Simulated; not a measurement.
Run report: VI₂, single-point calculation

The run: single-point calculation of VI₂ (P-3m1, 3 atoms in the cell). Method and program: DFT PBE+D3(BJ), scalar-relativistic, plane waves, PAW, spin-polarised.

The structure derives from a Materials Project entry. Figures and captions count atoms from 1; the log counts them from 0 in places.

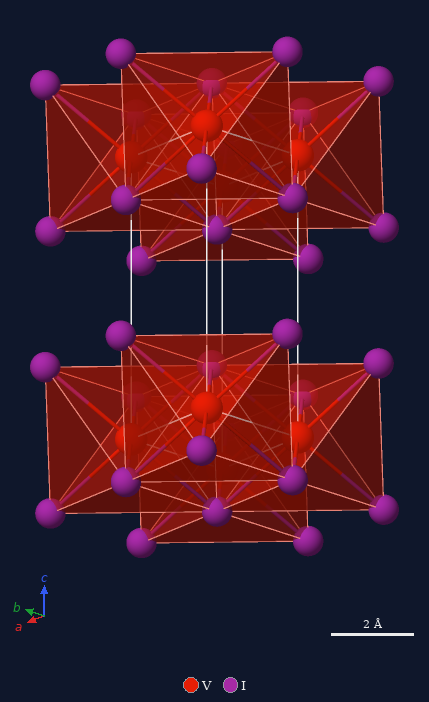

*The structure (polyhedral view of the cell of the calculation, seen at an oblique angle; polyhedra are completed across the faces of the cell).*

The input:
```yaml
crystal:
  lattice:
    - [4.116368139, 0.0, 0.0]
    - [-2.0581840695, 3.5648793797, 0.0]
    - [0.0, 0.0, 7.1192352701]
  atoms:
    - { symbol: V, position: [0.0, 0.0, 0.0], spin: 2.0 }
    - { symbol: I, position: [0.66666667, 0.33333333, 0.7768433] }
    - { symbol: I, position: [0.33333333, 0.66666667, 0.2231567] }
basis:
  ecutwfc: 420
kpoints:
  mp_grid: { grid: [6, 6, 4] }
hamiltonian:
  xc: pbe
  dispersion: d3bj
scf:
  occupations: { method: gaussian, width: 0.1 }
  lower_state_search: "off"
output:
  forces: true
  stress: true
  eigenvalues: true
  populations: true
magnetization:
  spin_polarized: true
```

Launch command:
```bash
dft run input.yaml --threads 1 --pin off --max-ram 2560MiB --backend cpu --events-out ev --progress --plain --runs-dir out
```

The program's output:
```
Engine: dft, x86_64-unknown-linux-gnu
Pseudopotentials: kind: paw
Pseudopotential: V, paw, valence charge 13, recommended cutoff 420 eV (normal), V.paw
Pseudopotential: I, paw, valence charge 17, recommended cutoff 420 eV (normal), I.paw
Functional definition: PBE
  parameter kappa = 0.804
  parameter beta = 0.06672455060314922
  exchange = pbe_x(kappa = kappa, mu = beta*pi^2/3)
  correlation = pbe_c(beta = beta)
Crystal: 3 atoms, lattice volume = 104.470 Å³
Basis set: ecut = 420 eV, 2027 PW (Γ), exchange–correlation on 60×60×96 points (8 copies of the dense FFT grid, shifted against one another)
Bands: 30, of which v1, the nominal top of the filled ones, is band 24 counted from 1 (23 counted from 0)
Symmetry: 12 space group operations
Space group: P-3m1 (ITA 164), of the structure as read, at distance tolerance 4.7e-5 Å
Magnetic group: BNS 164.85 (UNI 1315), of the structure as read, at distance tolerance 4.7e-5 Å
k-points: 24 of 144
Non-local potential: V, projectors of the file, l = 0: 3, l = 1: 2, l = 2: 3, l = 3: 1
Non-local potential: I, projectors of the file, l = 0: 2, l = 1: 2, l = 2: 2, l = 3: 2
PAW form: soft (Blöchl's): semilocal exchange-correlation on the pseudo side does not see the compensation charge
PAW one-centre angular grid: V, 590 points (default); XC on 64 Gauss nodes
PAW one-centre angular grid: I, 590 points (default); XC on 64 Gauss nodes
Initial density: superposition of atomic densities (chi_scale 0.1, normalization cell, long waves kept (reshape's long-wave potential 0.09 eV rms))
Starting moments: Σ|m| = 2 μB on 1 of 3 sites
Initial wavefunctions: pseudopotential atomic-orbital guess
Functional: x = pbe(κ = 0.804, μ = 0.2195149727645171), c = pbe(β = 0.06672455060314922)
SCF iter   1: F=—  HF=-17945.356841 eV  |F-HF|=—  |Δ(HF+E_count)|=         —  Δρ=1.05e-1 (↑1.05e-1 ↓7.97e-2)  dr2=7.23e1  dr2_m=2.34e-1  M=2.251 μB ∫|m|=2.625 μB  β_m=1.00  ethr=3.10e-3  ⟨swp⟩=6.5  Hψ=6288  notcnv=0
preconditioner: auto → Kerker (q_TF=auto, 2.388 Å⁻¹)  [metal: Δε(μ)=0.008 eV  Ē_g=7.337 eV  σ=0.100 eV  W_gap=0.04  n_scr=22 (ndim 8)  ℏωp=15.8 eV  f_vac=0.149  D(μ)=5.40/eV (n_scr^D=42)]
spin=Collinear: Kerker preconditioning applied to the charge; magnetization (m = ρ↑ − ρ↓) channel mixes plain (no charge-response kernel on spin).
SCF iter   2: F=—  HF=-17941.050223 eV  |F-HF|=—  |Δ(HF+E_count)|=    4.31e0  Δρ=2.99e-2 (↑2.99e-2 ↓2.82e-2)  dr2=2.33e0  dr2_m=1.92e-1  M=2.994 μB ∫|m|=3.071 μB  β_m=1.00  ethr=3.10e-3  ⟨swp⟩=4.0  Hψ=3666  notcnv=0  defer=57
preconditioner: auto → Resta (q_TF=auto, 2.388 Å⁻¹)  ε∞=4.5  [insulator: Δε(μ)=0.279 eV  Ē_g=8.421 eV  σ=0.100 eV  W_gap=0.95  n_scr=22 (ndim 8)  ℏωp=15.8 eV  f_vac=0.133  D(μ)=0.20/eV (n_scr^D=0)  ε∞_Penn≈4.5]
spin=Collinear: Resta preconditioning applied to the charge; magnetization (m = ρ↑ − ρ↓) channel mixes plain (no charge-response kernel on spin).
SCF iter   3: F=—  HF=-17940.744211 eV  |F-HF|=—  |Δ(HF+E_count)|=   3.06e-1  Δρ=1.53e-2 (↑1.45e-2 ↓1.53e-2)  dr2=8.70e-1  dr2_m=2.45e-2  M=3.000 μB ∫|m|=3.214 μB  β_m=1.00  ethr=3.10e-3  ⟨swp⟩=2.4  Hψ=2320  notcnv=0  defer=63
SCF iter   4: F=—  HF=-17940.599160 eV  |F-HF|=—  |Δ(HF+E_count)|=   1.45e-1  Δρ=9.05e-3 (↑9.05e-3 ↓3.02e-3)  dr2=1.31e-1  dr2_m=2.06e-2  M=3.000 μB ∫|m|=3.279 μB  β_m=0.30  ethr=1.85e-3  ⟨swp⟩=3.0  Hψ=2618  notcnv=0  defer=69
Mixer restart at iter 4: flushing history
spin-set hold released at iteration 4 (site moments contracting): the magnetisation degrees of freedom join the quasi-Newton model from the next iteration; the mixer history was flushed
SCF iter   5: F=—  HF=-17940.621740 eV  |F-HF|=—  |Δ(HF+E_count)|=   2.26e-2  Δρ=3.74e-3 (↑3.74e-3 ↓2.95e-3)  dr2=2.84e-2  dr2_m=3.89e-3  M=3.000 μB ∫|m|=3.255 μB  β_m=0.44  ethr=2.79e-4  ⟨swp⟩=2.0  Hψ=1946  notcnv=0  defer=84
SCF iter   6: F=—  HF=-17940.659735 eV  |F-HF|=—  |Δ(HF+E_count)|=   3.80e-2  Δρ=2.12e-3 (↑2.12e-3 ↓1.36e-3)  dr2=1.13e-2  dr2_m=1.16e-3  M=3.000 μB ∫|m|=3.254 μB  β_m=0.55  ethr=6.03e-5  ⟨swp⟩=1.9  Hψ=1772  notcnv=0  defer=84
SCF iter   7: F=—  HF=-17940.668735 eV  |F-HF|=—  |Δ(HF+E_count)|=   9.00e-3  Δρ=3.89e-4 (↑3.89e-4 ↓3.57e-4)  dr2=1.23e-3  dr2_m=7.49e-6  M=3.000 μB ∫|m|=3.248 μB  β_m=0.78  ethr=2.40e-5  ⟨swp⟩=2.0  Hψ=1829  notcnv=0  defer=84
SCF iter   8: F=—  HF=-17940.669872 eV  |F-HF|=—  |Δ(HF+E_count)|=   1.14e-3  Δρ=1.11e-4 (↑1.11e-4 ↓1.08e-4)  dr2=1.11e-4  dr2_m=3.13e-7  M=3.000 μB ∫|m|=3.246 μB  β_m=0.86  ethr=2.61e-6  ⟨swp⟩=2.0  Hψ=1748  notcnv=0  defer=84
SCF iter   9: F=—  HF=-17940.670071 eV  |F-HF|=—  |Δ(HF+E_count)|=   1.98e-4  Δρ=3.63e-5 (↑3.63e-5 ↓2.91e-5)  dr2=4.76e-6  dr2_m=8.58e-8  M=3.000 μB ∫|m|=3.245 μB  β_m=0.93  ethr=2.35e-7  ⟨swp⟩=2.0  Hψ=1874  notcnv=0  defer=84
SCF iter  10: F=—  HF=-17940.670094 eV  |F-HF|=—  |Δ(HF+E_count)|=   2.34e-5  Δρ=1.30e-5 (↑1.30e-5 ↓8.46e-6)  dr2=6.49e-7  dr2_m=1.50e-8  M=3.000 μB ∫|m|=3.245 μB  β_m=0.96  ethr=1.01e-8  ⟨swp⟩=2.9  Hψ=2518  notcnv=0  defer=84
iter 11 met the thresholds in force, and the SCF goes on: an eigenvalue changes by 0.11 meV, over its tolerance of 0.07 meV (output.eigenvalues, Limitations)
SCF iter  11: F=-17940.670096 eV  HF=-17940.670096 eV  |F-HF|=1.43e-7  |Δ(HF+E_count)|=   1.99e-6  Δρ=2.58e-6 (↑2.51e-6 ↓2.58e-6)  dr2=4.94e-8  dr2_m=1.41e-10  M=3.000 μB ∫|m|=3.245 μB  β_m=0.98  ethr=2.13e-10  ⟨swp⟩=13.8  Hψ=7474  notcnv=0
iter 12 met the thresholds in force, and the SCF goes on: an eigenvalue changes by 0.51 meV, over its tolerance of 0.50 meV (output.eigenvalues, Limitations)
SCF iter  12: F=-17940.670096 eV  HF=-17940.670096 eV  |F-HF|=1.79e-9  |Δ(HF+E_count)|=   1.65e-7  Δρ=2.48e-6 (↑2.48e-6 ↓9.11e-7)  dr2=1.13e-8  dr2_m=8.58e-10  M=3.000 μB ∫|m|=3.245 μB  β_m=1.00  ethr=1.05e-10  ⟨swp⟩=3.1  Hψ=5078  notcnv=0
Mixer restart at iter 12: flushing history
SCF iter  13: F=-17940.670096 eV  HF=-17940.670096 eV  |F-HF|=1.06e-7  |Δ(HF+E_count)|=   2.92e-8  Δρ=6.21e-6 (↑6.21e-6 ↓2.19e-6)  dr2=1.10e-7  dr2_m=4.08e-9  M=3.000 μB ∫|m|=3.245 μB  β_m=1.00  ethr=2.41e-11  ⟨swp⟩=2.1  Hψ=2489  notcnv=0  κ⁻¹=1.0e0(r=1)
SCF iter  14: F=-17940.670096 eV  HF=-17940.670096 eV  |F-HF|=5.13e-9  |Δ(HF+E_count)|=   1.92e-8  Δρ=7.61e-7 (↑7.61e-7 ↓5.03e-7)  dr2=5.62e-9  dr2_m=3.21e-11  M=3.000 μB ∫|m|=3.245 μB  ethr=2.41e-11  ⟨swp⟩=2.1  Hψ=4530  notcnv=0
SCF 1 converged in 14 iterations: F = -17940.670096 eV  dr2 = 5.62e-9
  greatest PAW one-centre occupation: 0.999 electrons in one spin orbital (limit 2), on the V atom at site 0 (counted from 0), in its partial waves of l = 0
```

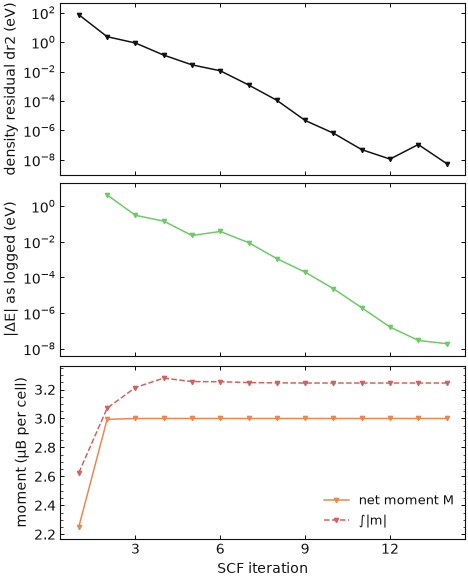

*Convergence of the self-consistent field: density residual dr2, size of the energy change and magnetic moment against the SCF iteration.*

The residual comes down, with one marked jump up, by a factor of about 10, at step 13. The net moment goes from 2.3 to 3.0 μB per cell.

```
SCF converged after 14 iterations
an eigenvalue changed by more than its tolerance at an iteration that met the thresholds in force, so the SCF went on 2 times, its first undamped step at iteration 12: the last check found none over its tolerance
Magnetization: 3.0000 μB (25.0000 up, 22.0000 down)
Absolute magnetization: 3.2485 μB (∫|ρ↑−ρ↓|, with the PAW one-centre terms)
Spin contamination: 0.0295 ħ² per cell (⟨S²⟩ above its minimum at these occupations)
Per-site moments (μB) at R_I (Å): [(2.6619355723286238, 1.1792123259797311), (-0.03827141619862565, 1.1792123259797311), (-0.03827141619862552, 1.1792123259797311)]
Free energy (F): -17940.670096 eV
Harris-Foulkes:  -17940.670096 eV  (|F-HF|=5.13e-9)
Internal energy: -17940.670096 eV  (E = F + TS)
E sigma→0 (E₀):  -17940.670096 eV
Fermi energy:    7.679354 eV
--- Per-component energies (eV) ---
  E_band       = -1021.332721
  E_kinetic    = 711.020942
  E_local      = -6163.697778  (includes V_loc(G=0)·N_el)
  E_nonlocal   = -219.476455
  E_hartree    = 3054.395186
  E_xc         = -383.980639
  E_vxc        = -419.051093  (∫ρ·V_xc dr)
  E_paw        = -10750.697938  (= ΣΔE_a)
  E_vpaw       = -1038.917882  (= ΣTr[D̂ρ^β])
  E_aug_tail   = 0.000231  (compensation charges beyond the density's cutoff)
  E_ewald      = -4187.232119
  E_disp       = -1.001526  (pairwise vdW)
  E_smearing   = -0.000000  (= −TS)
  E_closure    = 0.000000  (closes the sum)
  Σ components = -17940.670096   (vs F -17940.670096, Δ=0.00e0)
--- Forces (eV/Å), atoms counted from 1 ---
  atom   1  V      0.00000000    -0.00000000     0.00000000
  atom   2  I      0.00000000     0.00000000     0.14500505
  atom   3  I      0.00000000    -0.00000000    -0.14500505
  max |Σ_I F_I| component: 7.89e-31 eV/Å
--- Stress (GPa, compression-positive) ---
       -1.864809      -0.000000      -0.000000
        0.000000      -1.864809      -0.000000
        0.000000      -0.000000      -1.833313
  P = ⅓ Tr σ = -1.8543 GPa (-18.543 kbar)
--- Band table (eV; the first three rows and the last of 48) ---
  k-point 0 ↑: bands = ["-57.5324", "-38.4022", "-38.4022", "-38.4018", "-38.4018", "-38.3853", "-38.3853", "-38.3845", "-38.3845", "-38.3768", "-38.3766", "-31.4428", "-31.4184", "-31.4184", "-6.7664", "-6.0160", "1.9523", "3.9983", "3.9983", "5.3133", "5.4039", "5.4039", "6.5498", "6.5498", "6.7094", "8.6865", "8.6865", "9.9636", "10.5750", "13.0059"]
  k-point 1 ↑: bands = ["-57.5324", "-38.4022", "-38.4022", "-38.4018", "-38.4018", "-38.3852", "-38.3852", "-38.3845", "-38.3845", "-38.3768", "-38.3766", "-31.4428", "-31.4184", "-31.4184", "-6.7327", "-6.0639", "2.1812", "4.0096", "4.0096", "4.7964", "5.3790", "5.3790", "6.5482", "6.5482", "6.7631", "8.7200", "8.7200", "10.5417", "10.6486", "12.9555"]
  k-point 2 ↑: bands = ["-57.5324", "-38.4022", "-38.4022", "-38.4017", "-38.4017", "-38.3852", "-38.3852", "-38.3845", "-38.3845", "-38.3768", "-38.3767", "-31.4428", "-31.4184", "-31.4184", "-6.6937", "-6.1168", "2.4935", "4.0212", "4.0212", "4.2581", "5.3541", "5.3541", "6.5466", "6.5466", "6.7911", "8.7538", "8.7538", "10.6837", "11.2914", "12.9054"]
  k-point 23 ↓: bands = ["-54.9828", "-38.4111", "-38.4109", "-38.4109", "-38.4109", "-38.3931", "-38.3929", "-38.3929", "-38.3923", "-38.3838", "-38.3838", "-28.9255", "-28.8870", "-28.8870", "-5.8970", "-5.8970", "2.6240", "2.7372", "2.7372", "3.5156", "4.4135", "4.4135", "9.3884", "9.6147", "9.6147", "9.7997", "9.7997", "12.4290", "12.4290", "12.6393"]
--- Löwdin populations: 3 sites ---
  site symbol       q [e]    m [muB]
     0      V     12.3748     3.0873
     1      I     17.2291    -0.0759
     2      I     17.2291    -0.0759
  spilling = 0.003555 (of n_electrons = 47.000000)
```

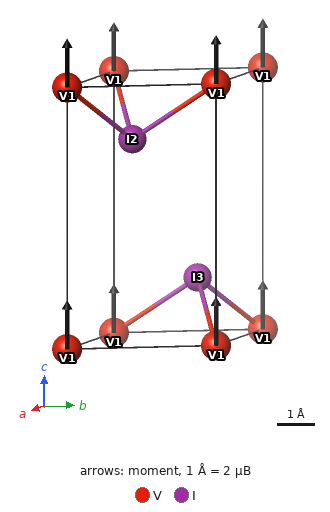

*Magnetic moments of the sites as black arrows (ball-and-stick view of the cell of the calculation, seen slightly off an axis; atoms are numbered from 1 in the order of the input); small moments hardly show. The run is collinear, so the axis drawn is arbitrary.*

Site moments: V1 (2.66 μB). They are counted near the atoms and needn't add up to the moment of the cell.

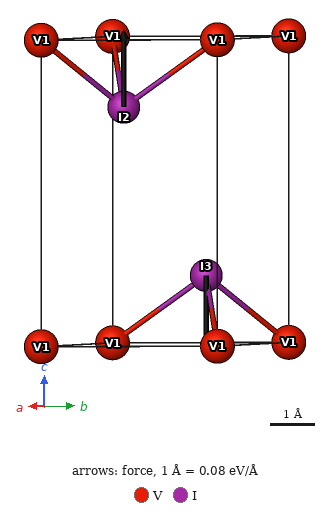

*Forces on the atoms as black arrows (ball-and-stick view of the cell of the calculation, seen at an oblique angle; atoms are numbered from 1 in the order of the input).*

The largest act on I2, I3 (0.15 eV/Å). The geometry is not a stationary point of this energy.

Key numbers:

| quantity | value |
| --- | --- |
| outcome | converged |
| space group (tolerance 0.01 Å) | P-3m1 (164) |
| electrons treated | 47 |
| free energy | −17940.6701 eV |
| Fermi energy | 7.679 eV |
| gap on the k-point mesh | 1.17 eV |
| net moment of the cell | 3.00 μB |
| integrated absolute moment | 3.25 μB |
| pressure | −1.85 GPa |
| largest force (length of the vector) | 0.145 eV/Å |
| hardware | 1 thread of Intel Xeon (Granite Rapids), 192 GiB of memory available, shared host |
| wall time | 9.1 s |
| peak memory | 0.46 GiB |
